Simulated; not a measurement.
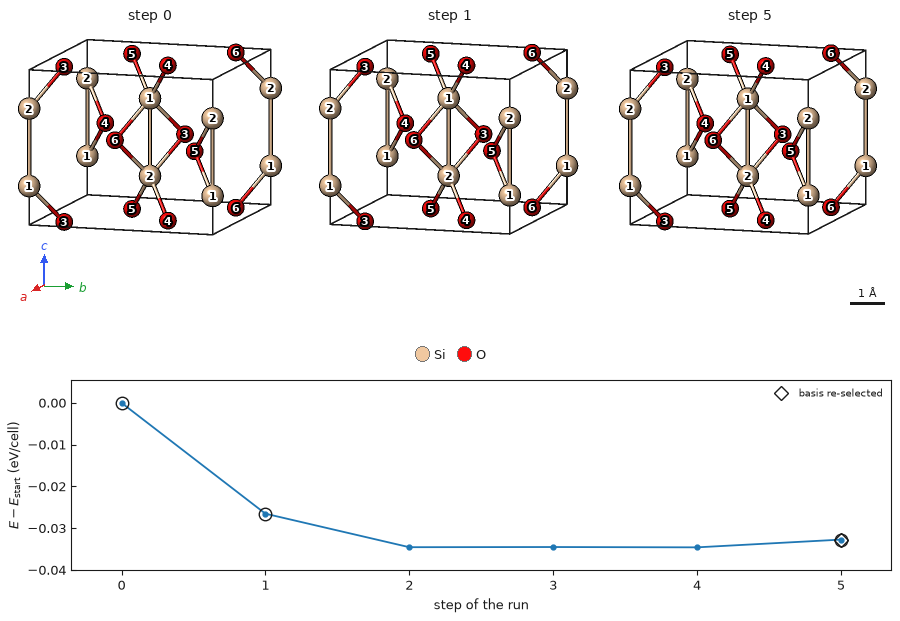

Frames of a relaxation of crystalline SiO2 (built on the measured structure type), marked on the history of the run. Style: ball-and-stick. Shown: the conventional cell (2 times the calculation's cell), slightly off an axis. Lengths and directions refer to the drawn axes.

Level of theory: DFT, r2SCAN+rVV10, plane waves, PAW.

Input
```yaml
crystal:
  lattice:
    - [-2.8517723683, 2.889252632, 2.3597105191]
    - [2.8517723683, -2.889252632, 2.3597105191]
    - [2.8517723683, 2.889252632, -2.3597105191]
  atoms:
    - { symbol: Si, position: [0.25, 0.25, 0.0] }
    - { symbol: Si, position: [0.75, 0.75, 0.0] }
    - { symbol: O, position: [0.1443885049, 0.8530702636, 0.9974587685] }
    - { symbol: O, position: [0.6443885049, 0.6469297364, 0.2913182413] }
    - { symbol: O, position: [0.3556114951, 0.3530702636, 0.7086817587] }
    - { symbol: O, position: [0.8556114951, 0.1469297364, 0.0025412315] }
kpoints:
  mp_grid: { grid: [6, 6, 6] }
hamiltonian:
  xc: r2scan
  dispersion: rvv10
scf:
  occupations: { method: fermi_dirac, width: 0.02 }
relax:
  f_tol: 0.005
  cell: {}
```

Command:
```bash
dft run input.yaml --threads 2 --pin off --max-ram 29491MiB --backend cpu --events-out ev --progress --plain --runs-dir out
```

Describe the path.

The energy falls by 32.7 meV per cell of the calculation in 4 accepted moves (5 points after the start). The largest force component goes from 0.39 to 0.00062 eV/Å. Pressure: −4.34 GPa at the start and 0.03 GPa at the end. The SCF was repeated once at an unchanged geometry on a basis and grid sized afresh for the cell, which shifted the energy by 1.9 meV per cell of the calculation at most. The largest moves relative to the cell, 0.017 Å, are those of O3, O4, O5 and O6. O3 goes roughly along [−1 3 0]. Si stays in place. The drawn cell changes as follows: a 5.704 → 5.612 Å (−1.6 %), b 5.779 → 5.618 Å (−2.8 %), c 4.719 → 4.690 Å (−0.6 %); the volume changes by −4.9 %. Among the contacts that change: Si1–Si2 2.360 → 2.345 Å, Si1–O3 1.670 → 1.657 Å. The space group (tolerance 0.01 Å) goes from Ibam (No. 72) to I4/mcm (No. 140). Energy changes below include the shifts from bases selected anew. From step 0 to 1: O atoms move most (0.02 Å), volume −4.1 %, energy −26.5 meV per cell of the calculation. From step 1 to 5: volume −0.8 %, energy −6.2 meV per cell of the calculation.

Run time: the r2SCAN+rVV10 relaxation behind this (6 atoms in its input) took 50 s (wall time) on 2 threads (processor not recorded). The program was a development build.
